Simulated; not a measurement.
System: AlGaAs2, space group R3m, 4 atoms in the primitive cell; a = 4.011 Å, c = 19.638 Å (hexagonal axes). Run without spin-orbit coupling: PBEsol, built-in PAW, 8×8×8 k mesh, 420 eV cutoff, fixed occupations. Run with it: PBEsol, built-in PAW, 8×8×8 k mesh, 420 eV cutoff, Fermi-Dirac smearing of 0.05 eV. Neither carries moments.

Without spin-orbit coupling the direct gap is 0.81 eV at Γ.

What does spin-orbit coupling change near the gap?

Without it a twofold level lies 0.024 eV above a single one. The coupling mixes them into three pairs, the lower two 0.019 and 0.328 eV under the top one. The vertical gap goes from 0.81 to 0.71 eV at Γ. The smallest gap over all k points computed narrows from 0.81 eV (valence top at Γ, conduction bottom at Γ) to 0.71 eV.

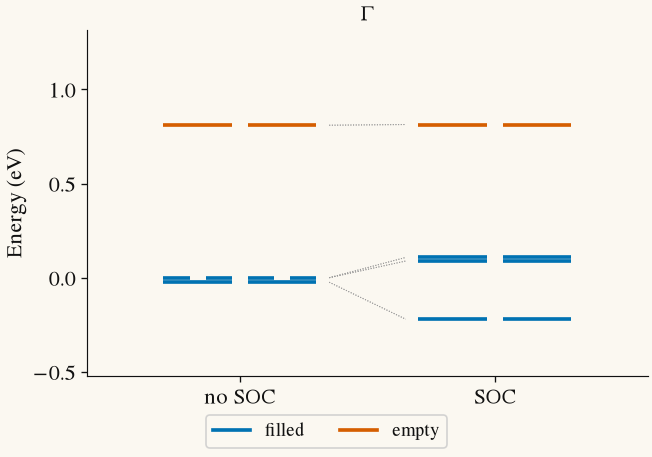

Levels at Γ, each bar one state with spin counted. Zero is the valence top without spin-orbit coupling, and the two sets are aligned on the mean of the six top valence states at Γ.

The PAW data sets were made with another functional. LDA, GGA and most meta-GGA functionals understate gaps. The cell comes from a database of computed structures, and whether it is the stable form of this composition wasn't checked.

Wall-clock times: PBEsol band structure with spin-orbit coupling (4 atoms), 2.2 min; PBEsol phonon run, 12 min. They ran on 2 threads of AMD EPYC 7R43 (Zen 3). Launch command: `dft run input.yaml --threads 2 --pin off --max-ram 5632MiB --backend cpu --events-out ev --progress --plain --runs-dir out`. This isn't a like-for-like benchmark. The hosts were shared, and the program was a development build.
